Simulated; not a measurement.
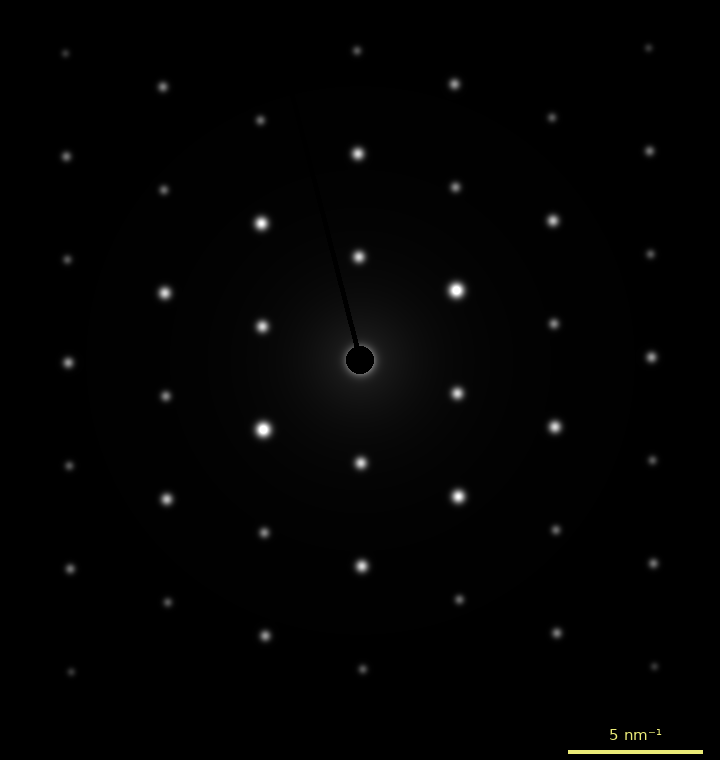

The pattern is a kinematic simulation for 120 kV electrons (no multiple scattering; isotropic B = 1 Å²).

Candidate phases (model or computed cells):
A. MnO, space group Fm-3m (No. 225), a = 4.48 Å
B. Mn3Rh, space group Pm-3m (No. 221), a = 3.813 Å
C. MnSb, space group P6_3/mmc (No. 194), a = 4.16 Å, c = 5.76 Å (hexagonal axes)
D. LuNi2, space group Fd-3m (No. 227), a = 7.083 Å

Q: Identify the phase and the zone axis.

A: Candidate A (MnO), along [110] or an equivalent direction. The spots form a centred rectangular net with both shortest vectors at d = 2.59 Å, 70.5° apart. They index as -1 1 -1 and -1 1 1; no zone of the other candidates with indices up to 3 has this net.

Timing: 4 timed runs behind this (inputs of 4 to 8 atoms) needed 5.3 to 33 s of wall time each, on 2 threads (processor not recorded). The program was a development build.
